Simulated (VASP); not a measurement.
# Energy of RbAsF₆ along an even scaling of the cell

System: RbAsF₆ (8 atoms in the cell).
Method: Kohn-Sham DFT of a periodic cell, PBE, VASP PAW PBE potentials, recommended, no spin polarisation (VASP 6.6.1).

The 7 runs differ only in the geometry, by an even scaling of the cell at fixed fractional positions. The structure derives from a Materials Project entry.

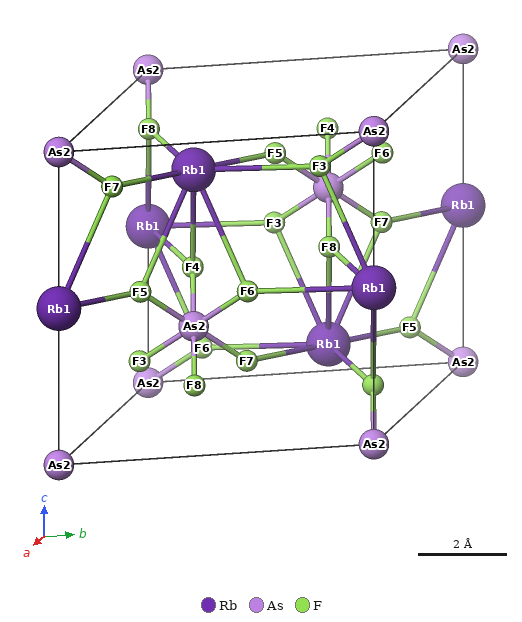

Figure 1. The structure of run 4 (ball-and-stick view of the cell 3 times as large as that of the calculation, set on its symmetry axes, seen slightly off an axis; atoms are numbered from 1 in the order of the input).

## INCAR of run 4
```
PREC = Accurate
ENCUT = 520
EDIFF = 1E-7
ISMEAR = -1
SIGMA = 0.05
LREAL = F
LASPH = T
NELM = 80
ALGO = Normal
ISIF = 2
LWAVE = F
LCHARG = F
GGA = PE
NBANDS = 38
```

## KPOINTS of run 4
```
Automatic mesh
0
Gamma
  6 6 6
```

## POSCAR of run 4
```
RbAsF6
1.0
    3.7174588025      2.1462758403      2.4758804286
   -3.7174588025      2.1462758403      2.4758804286
    0.0000000000     -4.2925516806      2.4758804286
Rb As F
1 1 6
Direct
    0.5000000000      0.5000000000      0.5000000000
    0.0000000000      0.0000000000      0.0000000000
    0.7120121400      0.7996116400      0.0774148000
    0.9225852000      0.2879878600      0.2003883600
    0.2003883600      0.9225852000      0.2879878600
    0.2879878600      0.2003883600      0.9225852000
    0.7996116400      0.0774148000      0.7120121400
    0.0774148000      0.7120121400      0.7996116400
```

Command:
```bash
cat potpaw_PBE.64/Rb_sv/POTCAR potpaw_PBE.64/As/POTCAR potpaw_PBE.64/F/POTCAR > POTCAR
mpirun -np 1 vasp_std > vasp.out
```

Lattice vectors (Å) and fractional positions of run 4:
```
   3.717459    2.146276    2.475880
  -3.717459    2.146276    2.475880
   0.000000   -4.292552    2.475880
Rb  0.500000  0.500000  0.500000
As  0.000000  0.000000  0.000000
F   0.712012  0.799612  0.077415
F   0.922585  0.287988  0.200388
F   0.200388  0.922585  0.287988
F   0.287988  0.200388  0.922585
F   0.799612  0.077415  0.712012
F   0.077415  0.712012  0.799612
```

Run 2 has the same physical settings and fractional positions; its lattice vectors (Å) are:
```
   3.667217    2.117269    2.442418
  -3.667217    2.117269    2.442418
   0.000000   -4.234537    2.442418
```

## Results, with one run withheld

| run | volume per atom (Å³) | free energy per atom, from the lowest run given (meV) | pressure (GPa) | gap on the mesh (eV) |
| --- | --- | --- | --- | --- |
| 1 | 13.927 | 71.30 | 13.23 | 6.35 |
| 2 | 14.223 | ? | ? | ? |
| 3 | 14.519 | 31.11 | 7.94 | 5.86 |
| 4 | 14.816 | 17.84 | 5.71 | 5.63 |
| 5 | 15.112 | 8.49 | 3.71 | 5.40 |
| 6 | 15.408 | 2.69 | 1.91 | 5.19 |
| 7 | 15.705 | 0.00 | 0.30 | 4.98 |

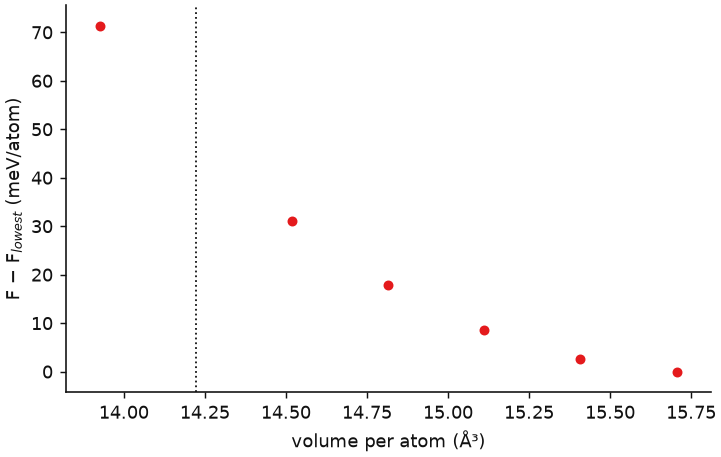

Figure 2. Free energy per atom of the runs given; the dotted line marks run 2.

Estimate the energy of run 2 from the others.

A cubic polynomial in V^(−2/3) (the Birch–Murnaghan form), fitted to the 6 runs given, misses them by at most 0.02 meV per atom. With x = V^(−2/3) − 0.16518 Å⁻², it reads F = 14.944 + 4647 x + 3.6137e+05 x² + 9.8427e+05 x³ (meV per atom). At run 2 it gives 48.75 meV per atom, and the run itself gives 48.73. The slope of the fit gives a pressure −dF/dV of 10.82 GPa there, and the run prints 10.44 GPa. The two needn't agree exactly: the fit is approximate, and the printed stress carries an error of its own. The fit has no minimum inside this range. The gap on the mesh goes, without turning, from 6.35 eV in run 1 to 4.98 eV in run 7; run 2 has 6.10 eV. These are gaps of this functional on this mesh, which can miss the band edges; they aren't the measured gap.

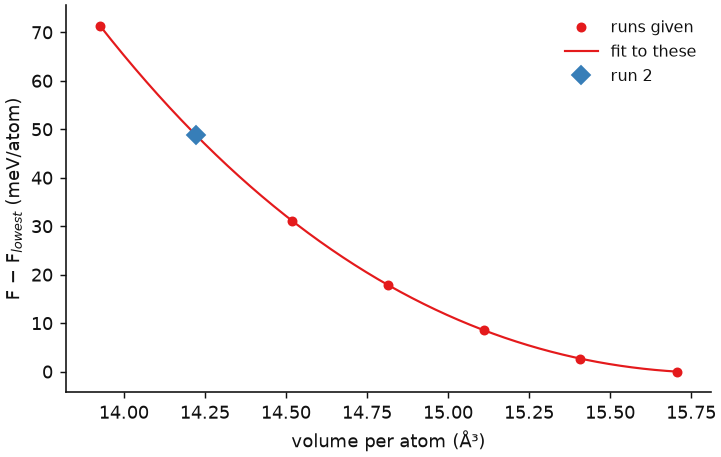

Figure 3. The fit and the withheld run.

## OSZICAR and lines of OUTCAR (run 2)
```
N       E                     dE             d eps       ncg     rms          rms(c)
DAV:   1     0.381095379523E+03    0.38110E+03   -0.32068E+04  3048   0.141E+03
DAV:   2    -0.183368751850E+02   -0.39943E+03   -0.39174E+03  3618   0.338E+02
DAV:   3    -0.389864660895E+02   -0.20650E+02   -0.20559E+02  4000   0.773E+01
DAV:   4    -0.396295670471E+02   -0.64310E+00   -0.64205E+00  4764   0.868E+00
DAV:   5    -0.396368203862E+02   -0.72533E-02   -0.72530E-02  3758   0.790E-01    0.146E+01
DAV:   6    -0.354969783189E+02    0.41398E+01   -0.12876E+01  3778   0.221E+01    0.590E+00
DAV:   7    -0.354581663554E+02    0.38812E-01   -0.83207E-01  3760   0.475E+00    0.286E+00
DAV:   8    -0.354314479651E+02    0.26718E-01   -0.10945E-01  3992   0.226E+00    0.526E-01
DAV:   9    -0.354307130581E+02    0.73491E-03   -0.13306E-02  3864   0.673E-01    0.191E-01
DAV:  10    -0.354311183352E+02   -0.40528E-03   -0.14359E-03  3924   0.244E-01    0.926E-02
DAV:  11    -0.354311994643E+02   -0.81129E-04   -0.15162E-04  3888   0.724E-02    0.415E-02
DAV:  12    -0.354312032790E+02   -0.38147E-05   -0.39955E-05  3902   0.409E-02    0.107E-02
DAV:  13    -0.354312046513E+02   -0.13723E-05   -0.32629E-06  3478   0.113E-02    0.144E-03
DAV:  14    -0.354312045596E+02    0.91679E-07   -0.12014E-07  3088   0.228E-03
   1 F= -.35431205E+02 E0= -.35431205E+02  d E =-.558228E-10
[... from OUTCAR:]
  free energy    TOTEN  =       -35.43120456 eV
  energy without entropy =      -35.43120456  energy(sigma->0) =      -35.43120456
 E-fermi :  -1.4566     XC(G=0):  -9.0618     alpha+bet : -7.9600
  free  energy   TOTEN  =       -35.4312045596 eV
  energy  without entropy=      -35.4312045596  energy(sigma->0) =      -35.43120456
```

Wall time of the runs with 8 atoms in the input: PBE equation of state (6 runs), 54 to 76 s each; PBE single point, 75 s. They ran on one MPI rank of Intel Xeon 6975P-C (Granite Rapids). Each time covers all that its run computed. The hosts were shared with other jobs, which can slow a run.
